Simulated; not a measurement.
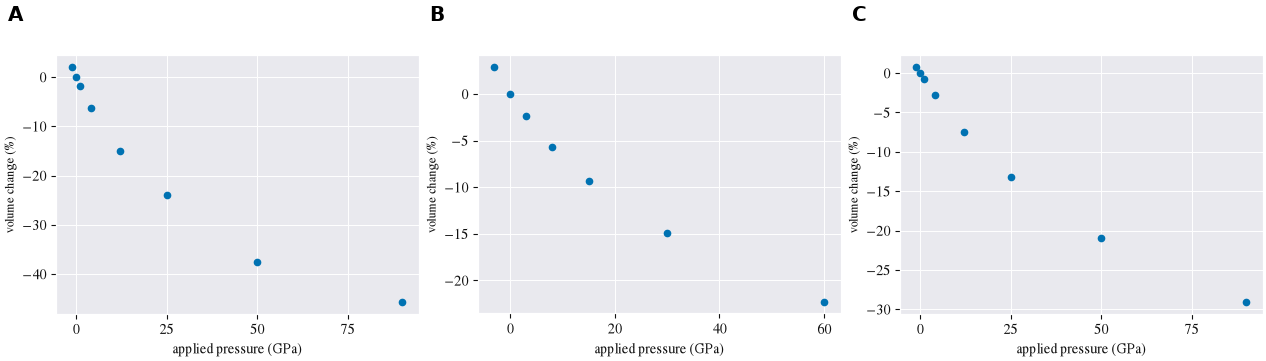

Each panel shows the volume change against applied pressure for one of these solids: CaGaSi, P-6m2 (No. 187), 21.7 Å³/atom; HgPd, P4/mmm (No. 123), 18.0 Å³/atom; ZrH₂, Fm-3m (No. 225), 9.3 Å³/atom.

Computed with an electronic-structure code: volume, enthalpy and cell of a crystal along a series of hydrostatic pressures at zero temperature, keeping its symmetry; changes are against the given cell; the k mesh follows the cell and the gap; plane waves with PAW datasets, Γ-centred k mesh; energies extrapolated to zero smearing. Level: PBE, no spin polarisation.

Which panel belongs to which solid?

Answer. A is CaGaSi (volume change from −45.69 % to 2.00 %); B is HgPd (volume change from −22.27 % to 2.87 %); C is ZrH₂ (volume change from −29.08 % to 0.75 %).

For CaGaSi, limits of the calculation: far from the equilibrium volume.

For HgPd, limits of the calculation: far from the equilibrium volume.

For ZrH₂, limits of the calculation: far from the equilibrium volume.

Timing: 23 timed runs behind this (inputs of 2 to 3 atoms) took 4.5 s to 2.3 min of wall time each (median 32 s), on one thread of Arm Neoverse V2 (where recorded). Some hosts were shared with other jobs. The program was a development build.
